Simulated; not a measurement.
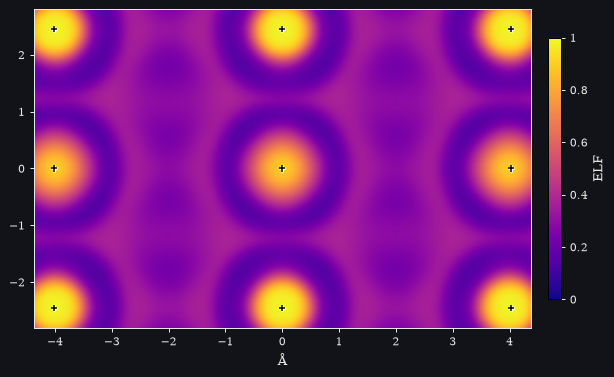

The electron localisation function on a plane through atoms (crosses mark nuclei in the plane).

Theory: DFT PBEsol, scalar-relativistic, plane waves, PAW.

Candidates:
A. Fe3Co, a = 4.02 Å, b = 4.02 Å, c = 2.83 Å, α = 90.00°, β = 90.00°, γ = 90.00°. Space group P4/mmm; a cell that goes back to a database of computed crystals (as listed there, or changed since), not necessarily the ambient phase; computed pressure about −10 GPa in this cell; spin-polarised.
B. ZnInGaO4, a = 3.31 Å, b = 3.31 Å, c = 25.75 Å, α = 90.00°, β = 90.00°, γ = 120.00°. Space group R3m; a cell that goes back to a database of computed crystals (as listed there, or changed since), not necessarily the ambient phase.

Which system is this?

Candidate A: Fe3Co on the (101̄) plane of the conventional cell, which holds Fe and Co. Fe–Co (2.46 Å): the ELF is about 0.25 at the midpoint: no localised pair shows between them.

Wall times: PBEsol single point (4 atoms), 88 s on one thread of Intel Xeon Platinum 8488C (Sapphire Rapids); PBEsol cell relaxation (7 atoms), 5 min on 2 threads of Arm Neoverse V2. This isn't a like-for-like benchmark. The hosts were shared, and the program was a development build.
